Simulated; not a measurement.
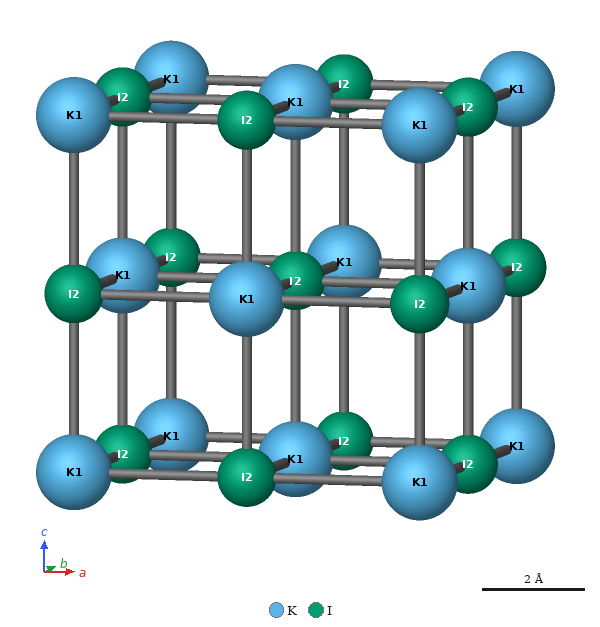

The starting point is a symmetric starting cell of KI. A ball-and-stick model of the conventional cell (4 times the calculation's cell), seen slightly off an axis. Lengths and directions refer to the drawn axes.

These are results of an electronic-structure code, DFT PBE, scalar-relativistic, plane waves, PAW, not measurements. Set-up: plane-wave cutoff 420 eV; k-point mesh 6 × 6 × 6; occupations gaussian; smearing width 0.02 eV; no spin polarisation.

Change: All lengths are scaled by +2.1 % (volume +6.3 %), the atoms keeping their fractional coordinates. No relaxation follows. The starting cell wasn't computed here and needn't be at equilibrium, so pressure and forces aren't due to the change alone.

Q: What does the calculation give for the changed structure?

A: Among the bonded contacts that change: I–K 3.525 → 3.597 Å. The space group stays Fm-3m (No. 225). The pressure is −0.1 GPa (not all of it need come from the change, since the unchanged cell can be under pressure at this level too). All forces vanish by symmetry.

Drawn alike, the variant:

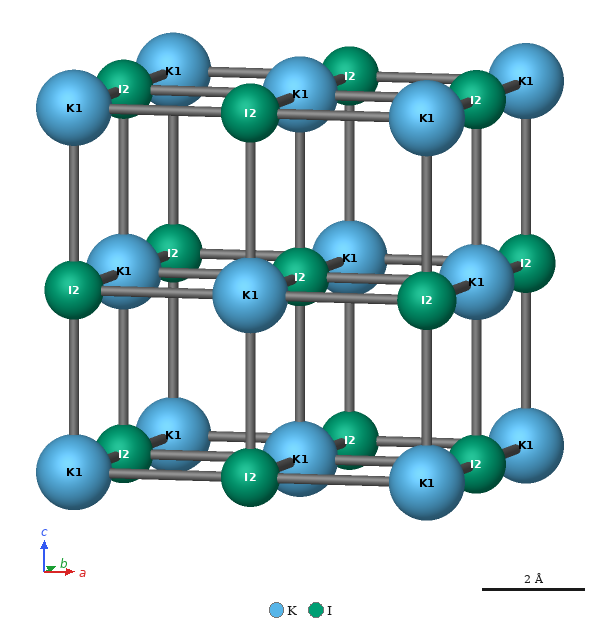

Time and hardware: the PBE single point behind this (2 atoms in its input) took 4.2 s of wall time on one thread (processor not recorded). Command: `dft run input.yaml --threads 1 --pin off --max-ram 1331MiB --backend cpu --events-out ev --progress --plain --runs-dir out`. The program was a development build.
